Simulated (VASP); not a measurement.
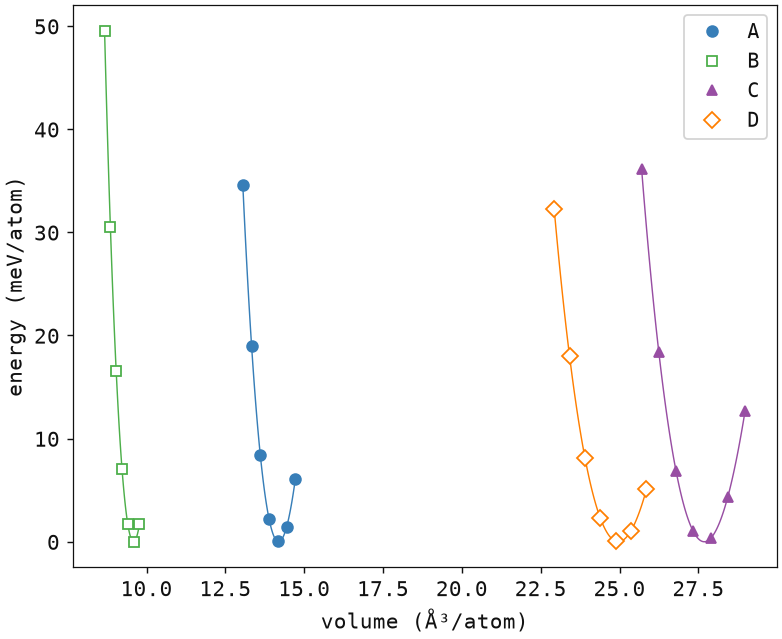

The figure shows the energy against volume, with one curve for each compound, for CaO, LaP, MgO and SnS (all in space group Fm-3m (No. 225)). The labels are replaced by letters.

Calculation (VASP 6.6.1): plane-wave DFT, no spin polarisation; energies at scaled volumes of the given cell, shape and fractions fixed, counted from the fit's minimum, third-order Birch-Murnaghan fit. Level: PBE.

- occupations: Fermi–Dirac
- smearing width: 0.05 eV
- potentials: VASP PAW PBE potentials, recommended
- wave cutoff: 520 eV

### Which letter stands for which compound?

A: CaO; B: MgO; C: LaP; D: SnS.

Time and hardware: 31 timed runs behind this took 6 s to 2.4 min of wall time each (median 17 s), on one MPI rank of Intel Xeon Platinum 8488C (Sapphire Rapids) or Intel Xeon Platinum 8559C (Emerald Rapids). Shared hosts.
